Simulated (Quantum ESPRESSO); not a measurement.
# Band-structure run, with input and output: AlGaP2 (part 1 of 2)

The run: band-structure run of AlGaP2 (P-4m2, 4 atoms in the cell). Method and program: Kohn-Sham DFT of a periodic cell, r2SCAN, SG15 PBE 1.2, no spin polarisation (Quantum ESPRESSO 7.5).

The structure derives from a Materials Project entry.

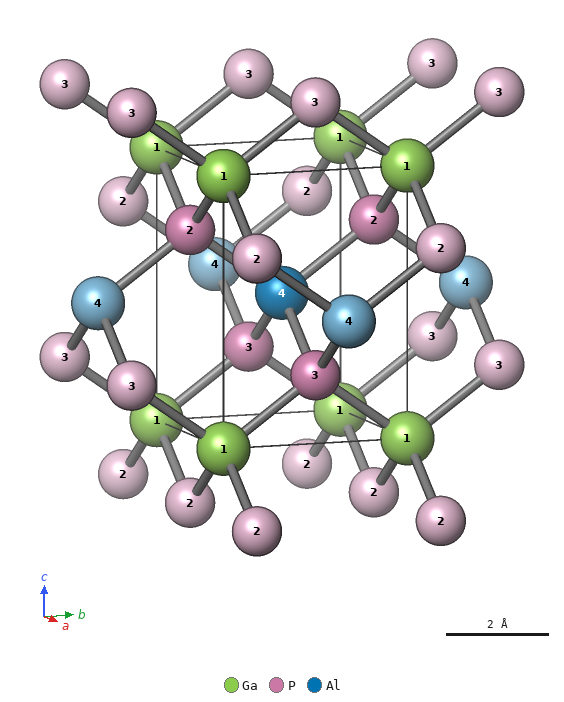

**Figure 1.** The structure as given in the input (ball-and-stick view of the cell of the calculation, seen slightly off an axis; neighbours outside the cell are drawn fainter; atoms are numbered from 1 in the order of the input). An atom can appear more than once, as a periodic image. Near neighbours in the periodic cell (some may lie outside the picture): Ga has 4 P at 2.37 Å; P has 2 Al at 2.36 Å and 2 Ga at 2.37 Å; Al has 4 P at 2.36 Å.

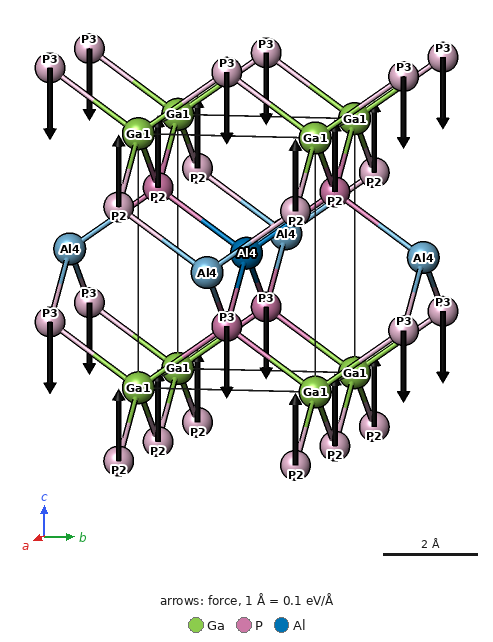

**Figure 2.** Forces on the atoms as black arrows (ball-and-stick view of the cell of the calculation, seen slightly off an axis; neighbours outside the cell are drawn fainter; atoms are numbered from 1 in the order of the input). The largest act on P2, P3 (0.16 eV/Å). The geometry is not a stationary point of this energy.

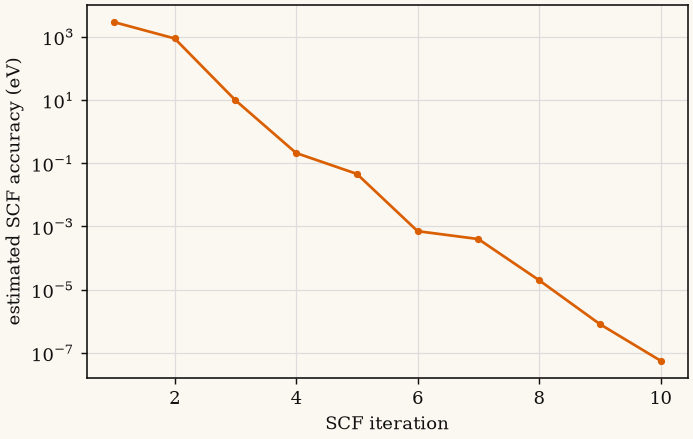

**Figure 3.** Convergence of the self-consistent field: estimated SCF accuracy against the iteration. The field takes 10 iterations in all.

These pictures come from the run below.

Input
```
&CONTROL
  calculation = 'scf'
  prefix = 'pwscf'
  outdir = './tmp'
  pseudo_dir = './pseudo'
  tprnfor = .true.
  tstress = .true.
  disk_io = 'low'
/
&SYSTEM
  ibrav = 0
  celldm(1) = 8
  nat = 4
  ntyp = 3
  ecutwfc = 88
  nbnd = 25
  input_dft = 'r2scan'
  occupations = 'smearing'
  smearing = 'fd'
  degauss = 0.00367493
  nosym = .true.
/
&ELECTRONS
  conv_thr = 1d-08
  electron_maxstep = 120
  mixing_beta = 0.5
/
ATOMIC_SPECIES
Ga    69.7230 Ga_ONCV_PBE-1.2.upf
P     30.9738 P_ONCV_PBE-1.2.upf
Al    26.9815 Al_ONCV_PBE-1.2.upf
CELL_PARAMETERS alat
  0.9130902324298   0.0000000000000   0.0000000000000
  0.0000000000000   0.9130902324298   0.0000000000000
  0.0000000000000   0.0000000000000   1.2887005755337
ATOMIC_POSITIONS crystal
Ga     0.0000000000    0.0000000000    0.0000000000
P      0.5000000000    0.0000000000    0.7496088000
P      0.0000000000    0.5000000000    0.2503912000
Al     0.5000000000    0.5000000000    0.5000000000
K_POINTS automatic
5 5 4 0 0 0
```

File bands.in
```
&CONTROL
  calculation = 'bands'
  prefix = 'pwscf'
  outdir = './tmp'
  pseudo_dir = './pseudo'
  disk_io = 'low'
  verbosity = 'high'
/
&SYSTEM
  ibrav = 0
  celldm(1) = 8
  nat = 4
  ntyp = 3
  ecutwfc = 88
  nbnd = 25
  input_dft = 'r2scan'
  occupations = 'smearing'
  smearing = 'fd'
  degauss = 0.00367493
  nosym = .true.
/
&ELECTRONS
  conv_thr = 1d-08
  electron_maxstep = 120
  mixing_beta = 0.5
  diago_full_acc = .true.
  startingwfc = 'random'
/
ATOMIC_SPECIES
Ga    69.7230 Ga_ONCV_PBE-1.2.upf
P     30.9738 P_ONCV_PBE-1.2.upf
Al    26.9815 Al_ONCV_PBE-1.2.upf
CELL_PARAMETERS alat
  0.9130902324298   0.0000000000000   0.0000000000000
  0.0000000000000   0.9130902324298   0.0000000000000
  0.0000000000000   0.0000000000000   1.2887005755337
ATOMIC_POSITIONS crystal
Ga     0.0000000000    0.0000000000    0.0000000000
P      0.5000000000    0.0000000000    0.7496088000
P      0.0000000000    0.5000000000    0.2503912000
Al     0.5000000000    0.5000000000    0.5000000000
K_POINTS crystal
60
 0.0000000000  0.0000000000  0.0000000000 1
 0.0000000000  0.0833333333  0.0000000000 1
 0.0000000000  0.1666666667  0.0000000000 1
 0.0000000000  0.2500000000  0.0000000000 1
 0.0000000000  0.3333333333  0.0000000000 1
 0.0000000000  0.4166666667  0.0000000000 1
 0.0000000000  0.5000000000  0.0000000000 1
 0.0833333333  0.5000000000  0.0000000000 1
 0.1666666667  0.5000000000  0.0000000000 1
 0.2500000000  0.5000000000  0.0000000000 1
 0.3333333333  0.5000000000  0.0000000000 1
 0.4166666667  0.5000000000  0.0000000000 1
 0.5000000000  0.5000000000  0.0000000000 1
 0.4444444444  0.4444444444  0.0000000000 1
 0.3888888889  0.3888888889  0.0000000000 1
 0.3333333333  0.3333333333  0.0000000000 1
 0.2777777778  0.2777777778  0.0000000000 1
 0.2222222222  0.2222222222  0.0000000000 1
 0.1666666667  0.1666666667  0.0000000000 1
 0.1111111111  0.1111111111  0.0000000000 1
 0.0555555556  0.0555555556  0.0000000000 1
 0.0000000000  0.0000000000  0.0000000000 1
 0.0000000000  0.0000000000  0.1250000000 1
 0.0000000000  0.0000000000  0.2500000000 1
 0.0000000000  0.0000000000  0.3750000000 1
 0.0000000000  0.0000000000  0.5000000000 1
 0.0000000000  0.0833333333  0.5000000000 1
 0.0000000000  0.1666666667  0.5000000000 1
 0.0000000000  0.2500000000  0.5000000000 1
 0.0000000000  0.3333333333  0.5000000000 1
 0.0000000000  0.4166666667  0.5000000000 1
 0.0000000000  0.5000000000  0.5000000000 1
 0.0714285714  0.5000000000  0.5000000000 1
 0.1428571429  0.5000000000  0.5000000000 1
 0.2142857143  0.5000000000  0.5000000000 1
 0.2857142857  0.5000000000  0.5000000000 1
 0.3571428571  0.5000000000  0.5000000000 1
 0.4285714286  0.5000000000  0.5000000000 1
 0.5000000000  0.5000000000  0.5000000000 1
 0.4500000000  0.4500000000  0.5000000000 1
 0.4000000000  0.4000000000  0.5000000000 1
 0.3500000000  0.3500000000  0.5000000000 1
 0.3000000000  0.3000000000  0.5000000000 1
 0.2500000000  0.2500000000  0.5000000000 1
 0.2000000000  0.2000000000  0.5000000000 1
 0.1500000000  0.1500000000  0.5000000000 1
 0.1000000000  0.1000000000  0.5000000000 1
 0.0500000000  0.0500000000  0.5000000000 1
 0.0000000000  0.0000000000  0.5000000000 1
 0.0000000000  0.5000000000  0.0000000000 1
 0.0000000000  0.5000000000  0.1000000000 1
 0.0000000000  0.5000000000  0.2000000000 1
 0.0000000000  0.5000000000  0.3000000000 1
 0.0000000000  0.5000000000  0.4000000000 1
 0.0000000000  0.5000000000  0.5000000000 1
 0.5000000000  0.5000000000  0.0000000000 1
 0.5000000000  0.5000000000  0.1250000000 1
 0.5000000000  0.5000000000  0.2500000000 1
 0.5000000000  0.5000000000  0.3750000000 1
 0.5000000000  0.5000000000  0.5000000000 1
```

Launched with:
```bash
OMP_NUM_THREADS=1 mpirun -n 2 pw.x -nk 2 -in pw.in > pw.out
OMP_NUM_THREADS=1 mpirun -n 2 pw.x -nk 2 -in bands.in > bands.out
```

The program's output
```
This program is part of the open-source Quantum ESPRESSO suite
     for quantum simulation of materials; please cite
         "P. Giannozzi et al., J. Phys.:Condens. Matter 21 395502 (2009);
         "P. Giannozzi et al., J. Phys.:Condens. Matter 29 465901 (2017);
         "P. Giannozzi et al., J. Chem. Phys. 152 154105 (2020);
          URL
     in publications or presentations arising from this work. More details at

     IMPORTANT: XC functional enforced from input :
     Exchange-correlation= R2SCAN
                           (   0   0   0   0   0 497 498)
     Any further DFT definition will be discarded
     Please, verify this is what you really want

     K-points division:     npool     =       2
     Subspace diagonalization in iterative solution of the eigenvalue problem:
     a serial algorithm will be used

     G-vector sticks info
     --------------------
     sticks:   dense  smooth     PW     G-vecs:    dense   smooth      PW
     Sum        1481    1481    421                61413    61413    9189

     Using Slab Decomposition

     bravais-lattice index     =            0
     lattice parameter (alat)  =       8.0000  a.u.
     unit-cell volume          =     550.1098 (a.u.)^3
     number of atoms/cell      =            4
     number of atomic types    =            3
     number of electrons       =        34.00
     number of Kohn-Sham states=           25
     kinetic-energy cutoff     =      88.0000  Ry
     charge density cutoff     =     352.0000  Ry
     scf convergence threshold =      1.0E-08
     mixing beta               =       0.5000
     number of iterations used =            8  plain     mixing
     Exchange-correlation= R2SCAN
                           (   0   0   0   0   0 497 498)

     celldm(1)=   8.000000  celldm(2)=   0.000000  celldm(3)=   0.000000
     celldm(4)=   0.000000  celldm(5)=   0.000000  celldm(6)=   0.000000

     crystal axes: (cart. coord. in units of alat)
               a(1) = (   0.913090   0.000000   0.000000 )
               a(2) = (   0.000000   0.913090   0.000000 )
               a(3) = (   0.000000   0.000000   1.288701 )

     reciprocal axes: (cart. coord. in units 2 pi/alat)
               b(1) = (  1.095182  0.000000  0.000000 )
               b(2) = (  0.000000  1.095182  0.000000 )
               b(3) = (  0.000000  0.000000  0.775975 )

     PseudoPot. # 1 for Ga read from file:
     Ga_ONCV_PBE-1.2.upf
     Pseudo is Norm-conserving, Zval = 13.0
     Generated using ONCVPSP code by D. R. Hamann
     Using radial grid of  602 points,  6 beta functions with:
                l(1) =   0
                l(2) =   0
                l(3) =   1
                l(4) =   1
                l(5) =   2
                l(6) =   2

     PseudoPot. # 2 for P  read from file:
     P_ONCV_PBE-1.2.upf
     Pseudo is Norm-conserving, Zval =  5.0
     Generated using ONCVPSP code by D. R. Hamann
     Using radial grid of  602 points,  4 beta functions with:
                l(1) =   0
                l(2) =   0
                l(3) =   1
                l(4) =   1

     PseudoPot. # 3 for Al read from file:
     Al_ONCV_PBE-1.2.upf
     Pseudo is Norm-conserving, Zval = 11.0
     Generated using ONCVPSP code by D. R. Hamann
     Using radial grid of  602 points,  4 beta functions with:
                l(1) =   0
                l(2) =   0
                l(3) =   1
                l(4) =   1

     atomic species   valence    mass     pseudopotential
     Ga               13.00    69.72300     Ga( 1.00)
     P                 5.00    30.97380     P ( 1.00)
     Al               11.00    26.98150     Al( 1.00)

     No symmetry found

   Cartesian axes

     site n.     atom                  positions (alat units)
         1        Ga     tau(   1) = (   0.0000000   0.0000000   0.0000000  )
         2        P      tau(   2) = (   0.4565451   0.0000000   0.9660213  )
         3        P      tau(   3) = (   0.0000000   0.4565451   0.3226793  )
         4        Al     tau(   4) = (   0.4565451   0.4565451   0.6443503  )

     number of k points=    51  Fermi-Dirac smearing, width (Ry)=  0.0037
                       cart. coord. in units 2pi/alat
        k(    1) = (   0.0000000   0.0000000   0.0000000), wk =   0.0200000
        k(    2) = (   0.0000000   0.0000000   0.1939939), wk =   0.0400000
        k(    3) = (   0.0000000   0.0000000  -0.3879877), wk =   0.0200000
        k(    4) = (   0.0000000   0.2190364   0.0000000), wk =   0.0400000
        k(    5) = (   0.0000000   0.2190364   0.1939939), wk =   0.0400000
        k(    6) = (   0.0000000   0.2190364  -0.3879877), wk =   0.0400000
        k(    7) = (   0.0000000   0.2190364  -0.1939939), wk =   0.0400000
        k(    8) = (   0.0000000   0.4380728   0.0000000), wk =   0.0400000
        k(    9) = (   0.0000000   0.4380728   0.1939939), wk =   0.0400000
        k(   10) = (   0.0000000   0.4380728  -0.3879877), wk =   0.0400000
        k(   11) = (   0.0000000   0.4380728  -0.1939939), wk =   0.0400000
        k(   12) = (   0.2190364   0.0000000   0.0000000), wk =   0.0400000
        k(   13) = (   0.2190364   0.0000000   0.1939939), wk =   0.0400000
        k(   14) = (   0.2190364   0.0000000  -0.3879877), wk =   0.0400000
        k(   15) = (   0.2190364   0.0000000  -0.1939939), wk =   0.0400000
        k(   16) = (   0.2190364   0.2190364   0.0000000), wk =   0.0400000
        k(   17) = (   0.2190364   0.2190364   0.1939939), wk =   0.0400000
        k(   18) = (   0.2190364   0.2190364  -0.3879877), wk =   0.0400000
        k(   19) = (   0.2190364   0.2190364  -0.1939939), wk =   0.0400000
        k(   20) = (   0.2190364   0.4380728   0.0000000), wk =   0.0400000
        k(   21) = (   0.2190364   0.4380728   0.1939939), wk =   0.0400000
        k(   22) = (   0.2190364   0.4380728  -0.3879877), wk =   0.0400000
        k(   23) = (   0.2190364   0.4380728  -0.1939939), wk =   0.0400000
        k(   24) = (   0.2190364  -0.4380728   0.0000000), wk =   0.0400000
        k(   25) = (   0.2190364  -0.4380728   0.1939939), wk =   0.0400000
        k(   26) = (   0.2190364  -0.4380728  -0.3879877), wk =   0.0400000
        k(   27) = (   0.2190364  -0.4380728  -0.1939939), wk =   0.0400000
        k(   28) = (   0.2190364  -0.2190364   0.0000000), wk =   0.0400000
        k(   29) = (   0.2190364  -0.2190364   0.1939939), wk =   0.0400000
        k(   30) = (   0.2190364  -0.2190364  -0.3879877), wk =   0.0400000
        k(   31) = (   0.2190364  -0.2190364  -0.1939939), wk =   0.0400000
        k(   32) = (   0.4380728   0.0000000   0.0000000), wk =   0.0400000
        k(   33) = (   0.4380728   0.0000000   0.1939939), wk =   0.0400000
        k(   34) = (   0.4380728   0.0000000  -0.3879877), wk =   0.0400000
        k(   35) = (   0.4380728   0.0000000  -0.1939939), wk =   0.0400000
        k(   36) = (   0.4380728   0.2190364   0.0000000), wk =   0.0400000
        k(   37) = (   0.4380728   0.2190364   0.1939939), wk =   0.0400000
        k(   38) = (   0.4380728   0.2190364  -0.3879877), wk =   0.0400000
        k(   39) = (   0.4380728   0.2190364  -0.1939939), wk =   0.0400000
        k(   40) = (   0.4380728   0.4380728   0.0000000), wk =   0.0400000
        k(   41) = (   0.4380728   0.4380728   0.1939939), wk =   0.0400000
        k(   42) = (   0.4380728   0.4380728  -0.3879877), wk =   0.0400000
        k(   43) = (   0.4380728   0.4380728  -0.1939939), wk =   0.0400000
        k(   44) = (   0.4380728  -0.4380728   0.0000000), wk =   0.0400000
        k(   45) = (   0.4380728  -0.4380728   0.1939939), wk =   0.0400000
        k(   46) = (   0.4380728  -0.4380728  -0.3879877), wk =   0.0400000
        k(   47) = (   0.4380728  -0.4380728  -0.1939939), wk =   0.0400000
        k(   48) = (   0.4380728  -0.2190364   0.0000000), wk =   0.0400000
        k(   49) = (   0.4380728  -0.2190364   0.1939939), wk =   0.0400000
        k(   50) = (   0.4380728  -0.2190364  -0.3879877), wk =   0.0400000
        k(   51) = (   0.4380728  -0.2190364  -0.1939939), wk =   0.0400000

     Dense  grid:    61413 G-vectors     FFT dimensions: (  45,  45,  64)

     WARNING: libxc functional with ID  497 depends
      on external parameters: check the user_guide of
      QE if you need to modify them or to check their
      default values.

     WARNING: libxc functional with ID  498 depends
      on external parameters: check the user_guide of
      QE if you need to modify them or to check their
      default values.

     Initial potential from superposition of free atoms

     starting charge      33.7978, renormalised to      34.0000
     Starting wfcs are random

     Self-consistent Calculation

     iteration #  1     ecut=    88.00 Ry     beta= 0.50
     Davidson diagonalization with overlap
     ethr =  1.00E-02,  avg # of iterations = 12.3

     total energy              =    -294.95642629 Ry
     estimated scf accuracy    <     210.57732483 Ry

     iteration #  2     ecut=    88.00 Ry     beta= 0.50
     Davidson diagonalization with overlap
     ethr =  1.00E-02,  avg # of iterations =  1.0

     negative rho (up,down):  4.151E-07 0.000E+00

     total energy              =    -295.15327700 Ry
     estimated scf accuracy    <      64.60148474 Ry

     iteration #  3     ecut=    88.00 Ry     beta= 0.50
     Davidson diagonalization with overlap
     ethr =  1.00E-02,  avg # of iterations =  1.0

     total energy              =    -295.16222164 Ry
     estimated scf accuracy    <       0.71853050 Ry

     iteration #  4     ecut=    88.00 Ry     beta= 0.50
     Davidson diagonalization with overlap
     ethr =  2.11E-03,  avg # of iterations =  1.0

     total energy              =    -295.16643270 Ry
     estimated scf accuracy    <       0.01570172 Ry

     iteration #  5     ecut=    88.00 Ry     beta= 0.50
     Davidson diagonalization with overlap
     ethr =  4.62E-05,  avg # of iterations =  4.6

     total energy              =    -295.16694246 Ry
     estimated scf accuracy    <       0.00339511 Ry

     iteration #  6     ecut=    88.00 Ry     beta= 0.50
     Davidson diagonalization with overlap
     ethr =  9.99E-06,  avg # of iterations =  3.1

     total energy              =    -295.16695837 Ry
     estimated scf accuracy    <       0.00005228 Ry

     iteration #  7     ecut=    88.00 Ry     beta= 0.50
     Davidson diagonalization with overlap
     ethr =  1.54E-07,  avg # of iterations =  3.9

     total energy              =    -295.16696210 Ry
     estimated scf accuracy    <       0.00002926 Ry

     iteration #  8     ecut=    88.00 Ry     beta= 0.50
     Davidson diagonalization with overlap
     ethr =  8.61E-08,  avg # of iterations =  1.0

     total energy              =    -295.16696235 Ry
     estimated scf accuracy    <       0.00000146 Ry

     iteration #  9     ecut=    88.00 Ry     beta= 0.50
     Davidson diagonalization with overlap
     ethr =  4.29E-09,  avg # of iterations =  1.8

     total energy              =    -295.16696243 Ry
     estimated scf accuracy    <       0.00000006 Ry

     iteration # 10     ecut=    88.00 Ry     beta= 0.50
     Davidson diagonalization with overlap
     ethr =  1.74E-10,  avg # of iterations =  2.7

     End of self-consistent calculation

          k = 0.0000 0.0000 0.0000 (  7699 PWs)   bands (ev):

   -99.6636 -58.8495 -58.8487 -58.8487  -7.4927  -7.3726  -7.3726  -7.3162
    -7.2745  -5.8559  -3.0814   0.4817   4.2295   4.2295   6.6774   6.7327
     6.7327   8.7296   8.7902  10.0261  11.3039  11.3039  11.3046  16.4496
    16.6006

          k = 0.0000 0.0000 0.1940 (  7643 PWs)   bands (ev):
```

Run time: the r2SCAN band structure behind this (4 atoms in its input) took 12 min of wall time on 2 MPI ranks of Intel Xeon Platinum 8375C (Ice Lake). The host was shared with other jobs.
